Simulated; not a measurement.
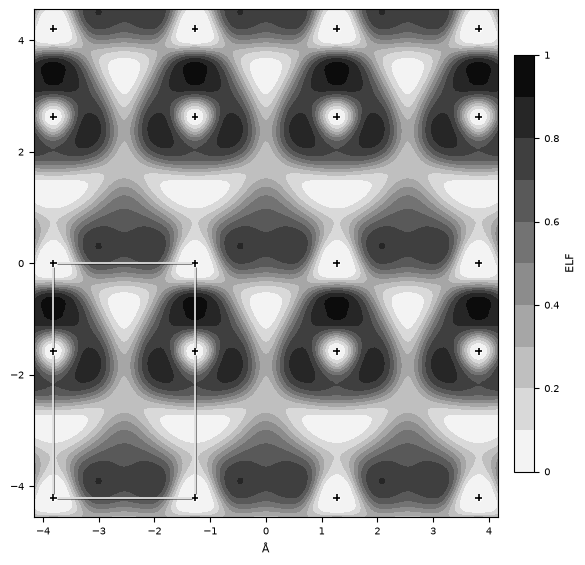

The electron localisation function on a plane through atoms (crosses mark nuclei in the plane).

All numbers below come from DFT r2SCAN, scalar-relativistic, plane waves, PAW.

Candidates:
A. SnO₂, a = 5.74 Å, b = 5.74 Å, c = 5.74 Å, α = 108.15°, β = 108.15°, γ = 112.15°. Space group P4₂/mnm; a cell that goes back to a database of computed crystals (as listed there, or changed since), not necessarily the ambient phase.
B. BN, a = 2.54 Å, b = 2.54 Å, c = 4.21 Å, α = 90.00°, β = 90.00°, γ = 120.00°. Space group P6₃mc; a cell that goes back to a database of computed crystals (as listed there, or changed since), not necessarily the ambient phase.

Question: Which system is this?

Answer: Candidate B: BN on the (100) plane of the conventional cell, which holds B and N. B–N (1.58 Å): the ELF peaks at about 0.95 between the atoms: a shared but strongly polarised pair.

Run times: of two timed runs behind this (r2SCAN cell relaxation; inputs of 4 to 12 atoms), the shorter needed 15 s of wall time and the longer 41 s, on 1 to 2 threads of Intel Xeon 6975P-C (Granite Rapids). The hosts were shared with other jobs. The program was a development build.
